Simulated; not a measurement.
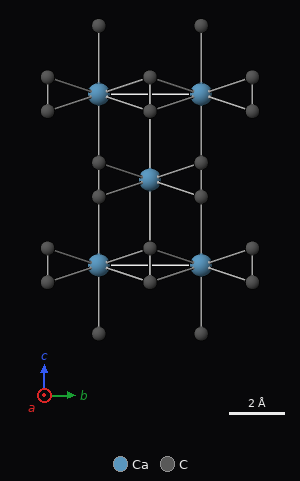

A crystal of CaC₂ (I4/mmm): the cell is strained along z alone, with the atoms kept at their fractional coordinates. x, y and z are the Cartesian axes of the input. The picture shows the reference cell. A ball-and-stick model of the conventional cell (2 times the calculation's cell), repeated 2 × 1 × 1 with one cell outlined, seen along the a axis. Lengths and directions refer to the drawn axes.

All numbers below come from an electronic-structure code, DFT LDA, scalar-relativistic, plane waves, PAW. (plane-wave cutoff 420 eV; k-point mesh 10 × 10 × 10; occupations gaussian; smearing width 0.05 eV; no spin polarisation). Energies (free energies at the smearing named) are counted from the relaxed crystal.

Input
```yaml
crystal:
  lattice:
    - [-1.8789219473, 1.8789219473, 3.138810627]
    - [1.8789219473, -1.8789219473, 3.138810627]
    - [1.8789219473, 1.8789219473, -3.138810627]
  atoms:
    - { symbol: Ca, position: [0.0, 0.0, 0.0] }
    - { symbol: C, position: [0.5996770466, 0.5996770466, 0.0] }
    - { symbol: C, position: [0.4003229534, 0.4003229534, 0.0] }
basis:
  ecutwfc: 420
kpoints:
  mp_grid: { grid: [10, 10, 10] }
hamiltonian:
  xc: lda
scf:
  occupations: { method: gaussian, width: 0.05 }
output:
  forces: true
  stress: true
  eigenvalues: true
```

Predict the energy profile (the strain: −0.1000, −0.0750, −0.0500, −0.0250, 0.0000, 0.0250, 0.0500, 0.0750, 0.0875, 0.1000).

Answer.
```csv
strain,energy change (meV/atom)
−0.1000,395
−0.0750,205
−0.0500,85
−0.0250,20
0.0000,0
0.0250,17
0.0500,63
0.0750,132
0.0875,173
0.1000,219
```

The lowest computed point lies at the strain 0.00 (0 meV/atom). The distortion keeps the space group I4/mmm. At the strain −0.10 the cell of the drawing goes c 6.278 → 5.650 Å.

The computed profile:

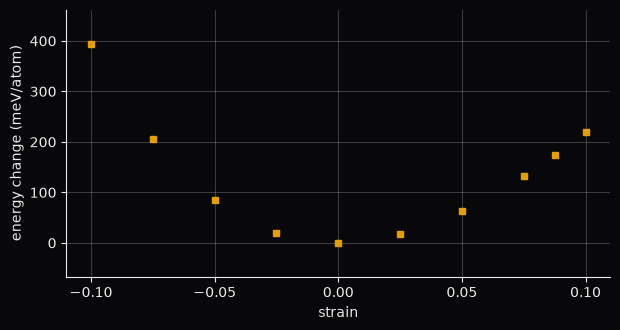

Cost: 10 of the runs behind this (LDA single point; inputs of 3 atoms) took 3.5 to 4.8 s of wall time each (median 4 s), on one thread (processor not recorded). The program was a development build.
